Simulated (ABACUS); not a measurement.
## Geometry relaxation of Ti (part 3 of 3)

Ti (1 atom in the cell); Kohn-Sham DFT of a periodic cell, LDA-PW92, GBRV ultrasoft 1.5 LDA, no spin polarisation (ABACUS 3.10.1); cutoff 544.23 eV, 9×9×9 k-mesh, fermi-dirac of 0.05 eV. The structure derives from an entry of the Crystallography Open Database.

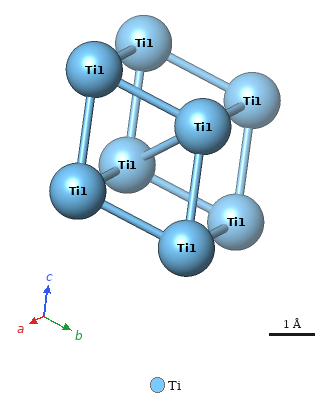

The geometry at step 3 of the log (ball-and-stick view of the cell of the calculation, seen slightly off an axis; atoms are numbered from 1 in the order of the input).

What the program printed, continued:
```
[... set-up of the moved cell ...]

 PW ALGORITHM --------------- ION=   4  ELEC=   1--------------------------------
 Notice: Threshold on eigenvalues was too large.
 hsover_error=0.120000 > DRHO=0.000797
 Origin diag ethr = 0.010000
 New diag ethr = 0.000007

 Density error is 0.000799399056
                          Error Threshold = 0.000006637722
----------------------------------------------------------
     Energy           Rydberg                 eV
----------------------------------------------------------
 E_KohnSham     -119.2399129031      -1622.3422445058
 E_Harris       -119.0428238130      -1619.6607098662
 E_Fermi        1.0477376325         14.2552018112
----------------------------------------------------------

[... 3 further cycles ...]
 PW ALGORITHM --------------- ION=   4  ELEC=   5--------------------------------

 Density error is 0.000000001733
                          Error Threshold = 0.000000000277
----------------------------------------------------------
     Energy           Rydberg                 eV
----------------------------------------------------------
 E_KohnSham     -119.2401889330      -1622.3460000854
 E_KS(sigma->0) -119.2393679132      -1622.3348295383
 E_Harris       -119.2398674463      -1622.3416260339
 E_band         -10.1554324177       -138.1717465346
 E_one_elec     -36.7575366507       -500.1119428928
 E_Hartree      23.0817948936        314.0439306201
 E_xc           -17.9418620697       -244.1115568776
 E_Ewald        -87.6209430667       -1192.1440898408
 E_entropy(-TS) -0.0016420396        -0.0223410942
 E_descf        0.0000000000         0.0000000000
 E_exx          0.0000000000         0.0000000000
 E_Fermi        1.0524272776         14.3190077058
----------------------------------------------------------

 charge density convergence is achieved
 final etot is -1622.34600008541 eV
 EFERMI = 14.31900770582 eV

 STATE ENERGY(eV) AND OCCUPATIONS    NSPIN == 1
[... levels at 9 further k points ...]

------------------------------------------------------------------------------------------
 TOTAL-FORCE (eV/Angstrom)
------------------------------------------------------------------------------------------
                       Ti1         0.0000000000         0.0000000000         0.0000000000
------------------------------------------------------------------------------------------

----------------------------------------------------------------
 TOTAL-STRESS (KBAR)
----------------------------------------------------------------
         0.6788040975         0.0000000000         0.0000000000
         0.0000000000         0.6788040975        -0.0000000000
        -0.0000000000        -0.0000000000         0.6788040975
----------------------------------------------------------------
 TOTAL-PRESSURE: 0.678804 KBAR

 Largest gradient in force is 0.000000 eV/A.
 Threshold is 0.005000 eV/A.

 Largest gradient in stress is 0.678804 kbar.
 Threshold is 0.500000 kbar.

 Relaxation is not converged yet!
DIRECT COORDINATES
    atom                   x                   y                   z     mag                  vx                  vy                  vz
taud_Ti1            0.0000000000        0.0000000000        0.0000000000  0.0000        0.0000000000        0.0000000000        0.0000000000

                          Volume (Bohr^3) = 107.069572
                             Volume (A^3) = 15.866055

 Lattice vectors: (Cartesian coordinate: in unit of a_0)
            -1.582960           +1.582960           +1.582960
            +1.582960           -1.582960           +1.582960
            +1.582960           +1.582960           -1.582960
 Reciprocal vectors: (Cartesian coordinate: in unit of 2 pi/a_0)
            +0.000000           +0.315864           +0.315864
            +0.315864           +0.000000           +0.315864
            +0.315864           +0.315864           +0.000000

 -------------------------------------------
 STEP OF RELAXATION : 5
 -------------------------------------------

[... set-up of the moved cell ...]

 PW ALGORITHM --------------- ION=   5  ELEC=   1--------------------------------
 Notice: Threshold on eigenvalues was too large.
 hsover_error=0.120000 > DRHO=0.000001
 Origin diag ethr = 0.010000
 New diag ethr = 0.000000

 Density error is 0.000000584336
                          Error Threshold = 0.000000006150
----------------------------------------------------------
     Energy           Rydberg                 eV
----------------------------------------------------------
 E_KohnSham     -119.2401884587      -1622.3459936315
 E_Harris       -119.2457289533      -1622.4213759287
 E_Fermi        1.0514199245         14.3053019643
----------------------------------------------------------

 PW ALGORITHM --------------- ION=   5  ELEC=   2--------------------------------

 Density error is 0.000000230604
                          Error Threshold = 0.000000004869
----------------------------------------------------------
     Energy           Rydberg                 eV
----------------------------------------------------------
 E_KohnSham     -119.2401886447      -1622.3459961635
 E_Harris       -119.2364604919      -1622.2952720415
 E_Fermi        1.0512102507         14.3024492056
----------------------------------------------------------

 PW ALGORITHM --------------- ION=   5  ELEC=   3--------------------------------

 Density error is 0.000000001010
                          Error Threshold = 0.000000001922
----------------------------------------------------------
     Energy           Rydberg                 eV
----------------------------------------------------------
 E_KohnSham     -119.2401886925      -1622.3459968132
 E_KS(sigma->0) -119.2393665102      -1622.3348104494
 E_Harris       -119.2402029630      -1622.3461909737
 E_band         -10.1699952023       -138.3698833837
 E_one_elec     -36.7973641060       -500.6538232225
 E_Hartree      23.0936194272        314.2048116539
 E_xc           -17.9409283896       -244.0988535086
 E_Ewald        -87.5938712596       -1191.7757590086
 E_entropy(-TS) -0.0016443646        -0.0223727275
 E_descf        0.0000000000         0.0000000000
 E_exx          0.0000000000         0.0000000000
 E_Fermi        1.0512970860         14.3036306609
----------------------------------------------------------

 charge density convergence is achieved
 final etot is -1622.34599681316 eV
 EFERMI = 14.30363066094 eV

 STATE ENERGY(eV) AND OCCUPATIONS    NSPIN == 1
[... levels at 9 further k points ...]

------------------------------------------------------------------------------------------
 TOTAL-FORCE (eV/Angstrom)
------------------------------------------------------------------------------------------
                       Ti1         0.0000000000         0.0000000000         0.0000000000
------------------------------------------------------------------------------------------

----------------------------------------------------------------
 TOTAL-STRESS (KBAR)
----------------------------------------------------------------
        -0.9729593879         0.0000000000         0.0000000000
         0.0000000000        -0.9729593879        -0.0000000000
         0.0000000000        -0.0000000000        -0.9729593879
----------------------------------------------------------------
 TOTAL-PRESSURE: -0.972959 KBAR

 Largest gradient in force is 0.000000 eV/A.
 Threshold is 0.005000 eV/A.

 Largest gradient in stress is 0.972959 kbar.
 Threshold is 0.500000 kbar.

 Relaxation is not converged yet!
DIRECT COORDINATES
    atom                   x                   y                   z     mag                  vx                  vy                  vz
taud_Ti1            0.0000000000        0.0000000000        0.0000000000  0.0000        0.0000000000        0.0000000000        0.0000000000

                          Volume (Bohr^3) = 107.011102
                             Volume (A^3) = 15.857390

 Lattice vectors: (Cartesian coordinate: in unit of a_0)
            -1.582671           +1.582671           +1.582671
            +1.582671           -1.582671           +1.582671
            +1.582671           +1.582671           -1.582671
 Reciprocal vectors: (Cartesian coordinate: in unit of 2 pi/a_0)
            +0.000000           +0.315922           +0.315922
            +0.315922           +0.000000           +0.315922
            +0.315922           +0.315922           +0.000000

 -------------------------------------------
 STEP OF RELAXATION : 6
 -------------------------------------------

[... set-up of the moved cell ...]

 PW ALGORITHM --------------- ION=   6  ELEC=   1--------------------------------
 Notice: Threshold on eigenvalues was too large.
 hsover_error=0.120000 > DRHO=0.000000
 Origin diag ethr = 0.010000
 New diag ethr = 0.000000

 Density error is 0.000000430146
                          Error Threshold = 0.000000003898
----------------------------------------------------------
     Energy           Rydberg                 eV
----------------------------------------------------------
 E_KohnSham     -119.2401887499      -1622.3459975939
 E_Harris       -119.2355026546      -1622.2822399964
 E_Fermi        1.0518651776         14.3113599427
----------------------------------------------------------

 PW ALGORITHM --------------- ION=   6  ELEC=   2--------------------------------

 Density error is 0.000000174546
                          Error Threshold = 0.000000003585
----------------------------------------------------------
     Energy           Rydberg                 eV
----------------------------------------------------------
 E_KohnSham     -119.2401888873      -1622.3459994640
 E_Harris       -119.2434314476      -1622.3901167592
 E_Fermi        1.0520428070         14.3137767155
----------------------------------------------------------

 PW ALGORITHM --------------- ION=   6  ELEC=   3--------------------------------

 Density error is 0.000000000869
                          Error Threshold = 0.000000001455
----------------------------------------------------------
     Energy           Rydberg                 eV
----------------------------------------------------------
 E_KohnSham     -119.2401889232      -1622.3459999520
 E_KS(sigma->0) -119.2393674123      -1622.3348227231
 E_Harris       -119.2401880133      -1622.3459875727
 E_band         -10.1613231783       -138.2518944440
 E_one_elec     -36.7738003707       -500.3332221562
 E_Hartree      23.0865335253        314.1084030127
 E_xc           -17.9414572936       -244.1060496161
 E_Ewald        -87.6098217625       -1191.9927767346
 E_entropy(-TS) -0.0016430218        -0.0223544578
 E_descf        0.0000000000         0.0000000000
 E_exx          0.0000000000         0.0000000000
 E_Fermi        1.0519675119         14.3127522724
----------------------------------------------------------

 charge density convergence is achieved
 final etot is -1622.34599995203 eV
 EFERMI = 14.31275227243 eV

 STATE ENERGY(eV) AND OCCUPATIONS    NSPIN == 1
 1/9 kpoint (Cartesian) = 0.00000 0.00000 0.00000 (531 pws)
       1     -41.426689       0.002743
       2     -17.461202       0.002743
       3     -17.461202       0.002743
       4     -17.461202       0.002743
       5       8.277657       0.002743
       6      15.343975       0.000000
       7      15.343975       0.000000
       8      15.343975       0.000000
       9      17.336557       0.000000
      10      17.336557       0.000000

 2/9 kpoint (Cartesian) = 0.03510 -0.03510 0.00000 (517 pws)
       1     -41.403580       0.032922
       2     -17.575370       0.032922
       3     -17.495561       0.032922
       4     -17.462136       0.032922
       5       8.730962       0.032922
       6      15.131734       0.000000
       7      15.266865       0.000000
       8      15.690552       0.000000
       9      17.114999       0.000000
      10      17.351180       0.000000

 3/9 kpoint (Cartesian) = 0.07020 -0.07020 0.00000 (511 pws)
       1     -41.344648       0.032922
       2     -17.857764       0.032922
       3     -17.581675       0.032922
       4     -17.464561       0.032922
       5       9.922261       0.032922
       6      14.634454       0.000053
       7      14.888967       0.000000
       8      16.647871       0.000000
       9      16.976251       0.000000
      10      17.422769       0.000000

 4/9 kpoint (Cartesian) = 0.10531 -0.10531 0.00000 (519 pws)
       1     -41.276879       0.032922
       2     -18.168274       0.032922
       3     -17.678103       0.032922
       4     -17.467422       0.032922
       5      11.187283       0.032922
       6      14.125519       0.032161
       7      14.757219       0.000005
       8      17.187705       0.000000
       9      17.570821       0.000000
      10      17.934040       0.000000

 5/9 kpoint (Cartesian) = 0.14041 -0.14041 0.00000 (516 pws)
       1     -41.232198       0.032922
       2     -18.365448       0.032922
       3     -17.740211       0.032922
       4     -17.469349       0.032922
       5      11.613610       0.032922
       6      13.819480       0.032920
       7      15.609737       0.000000
       8      17.342224       0.000000
       9      17.712913       0.000000
      10      18.959069       0.000000

 6/9 kpoint (Cartesian) = 0.07020 -0.03510 -0.03510 (515 pws)
       1     -41.362548       0.065844
       2     -17.768502       0.065844
       3     -17.535822       0.065844
       4     -17.488866       0.065844
       5       9.565104       0.065844
       6      14.855260       0.000001
       7      14.906170       0.000000
       8      16.402352       0.000000
       9      16.854448       0.000000
      10      17.473137       0.000000

[... levels at 3 further k points ...]

------------------------------------------------------------------------------------------
 TOTAL-FORCE (eV/Angstrom)
------------------------------------------------------------------------------------------
                       Ti1         0.0000000000         0.0000000000         0.0000000000
------------------------------------------------------------------------------------------

----------------------------------------------------------------
 TOTAL-STRESS (KBAR)
----------------------------------------------------------------
        -0.2121301929        -0.0000000000         0.0000000000
        -0.0000000000        -0.2121301929         0.0000000000
        -0.0000000000         0.0000000000        -0.2121301929
----------------------------------------------------------------
 TOTAL-PRESSURE: -0.212130 KBAR

 Largest gradient in force is 0.000000 eV/A.
 Threshold is 0.005000 eV/A.

 Largest gradient in stress is 0.212130 kbar.
 Threshold is 0.500000 kbar.

 Relaxation is converged!

 --------------------------------------------
 !FINAL_ETOT_IS -1622.3459999520305246 eV
 --------------------------------------------
```

Trajectory as extended XYZ (Å, eV, eV/Å), 6 frames, from step=0 to step=5:
```
1
Lattice="-1.6410 1.6410 1.6410 1.6410 -1.6410 1.6410 1.6410 1.6410 -1.6410" Properties=species:S:1:pos:R:3:forces:R:3 step=0 energy=-1622.27998 pressure_GPa=-10.74
Ti    0.0000    0.0000    0.0000    0.0000   0.0000   0.0000
1
Lattice="-1.5438 1.5438 1.5438 1.5438 -1.5438 1.5438 1.5438 1.5438 -1.5438" Properties=species:S:1:pos:R:3:forces:R:3 step=1 energy=-1622.31303 pressure_GPa=9.81
Ti    0.0000    0.0000    0.0000    0.0000   0.0000   0.0000
1
Lattice="-1.5828 1.5828 1.5828 1.5828 -1.5828 1.5828 1.5828 1.5828 -1.5828" Properties=species:S:1:pos:R:3:forces:R:3 step=2 energy=-1622.34600 pressure_GPa=-0.08
Ti    0.0000    0.0000    0.0000    0.0000   0.0000   0.0000
1
Lattice="-1.5825 1.5825 1.5825 1.5825 -1.5825 1.5825 1.5825 1.5825 -1.5825" Properties=species:S:1:pos:R:3:forces:R:3 step=3 energy=-1622.34600 pressure_GPa=0.07
Ti    0.0000    0.0000    0.0000    0.0000   0.0000   0.0000
1
Lattice="-1.5830 1.5830 1.5830 1.5830 -1.5830 1.5830 1.5830 1.5830 -1.5830" Properties=species:S:1:pos:R:3:forces:R:3 step=4 energy=-1622.34600 pressure_GPa=-0.10
Ti    0.0000    0.0000    0.0000    0.0000   0.0000   0.0000
1
Lattice="-1.5827 1.5827 1.5827 1.5827 -1.5827 1.5827 1.5827 1.5827 -1.5827" Properties=species:S:1:pos:R:3:forces:R:3 step=5 energy=-1622.34600 pressure_GPa=-0.02
Ti    0.0000    0.0000    0.0000    0.0000   0.0000   0.0000
```

This output came from the following input.

Input:
```
INPUT_PARAMETERS
suffix              Ti
calculation         cell-relax
basis_type          pw
pseudo_dir          ./
symmetry            1
dft_functional      LDA_X+LDA_C_PW
ecutwfc             40
pseudo_rcut         10
nspin               1
nbands              10
ks_solver           dav
smearing_method     fd
smearing_sigma      0.00367493
scf_thr             1e-08
scf_nmax            100
mixing_type         broyden
mixing_beta         0.7
cal_force           1
cal_stress          1
ecutrho             320
relax_nmax          60
force_thr_ev        0.005
relax_method        cg
out_stru            1
stress_thr          0.5
kpar                4
```

File STRU:
```
ATOMIC_SPECIES
Ti 47.8670 ti_lda_v1.4.uspp.F.UPF

LATTICE_CONSTANT
1.8897261246

LATTICE_VECTORS
-1.6410000000 1.6410000000 1.6410000000
1.6410000000 -1.6410000000 1.6410000000
1.6410000000 1.6410000000 -1.6410000000

ATOMIC_POSITIONS
Direct

Ti
0.0
1
0.0000000000 0.0000000000 0.0000000000 1 1 1
```

File KPT:
```
K_POINTS
0
Gamma
9 9 9 0 0 0
```

Launched with:
```bash
OMP_NUM_THREADS=1 mpirun -np 4 abacus > log
```

Key numbers:

- outcome: converged
- space group (tolerance 0.01 Å): Im-3m (229)
- electrons treated: 12
- free energy: −1622.3460 eV
- Fermi energy: 14.313 eV
- gap on the k-point mesh: none (metallic)
- pressure: −0.02 GPa
- final volume: 15.86 Å³
- largest force (length of the vector) at the end: under 0.001 eV/Å
- final cell: a = 2.741 Å, b = 2.741 Å, c = 2.741 Å, α = 109.47°, β = 109.47°, γ = 109.47°
- hardware: 4 threads of Intel Xeon (Sapphire Rapids), 16 GiB of memory available, shared host
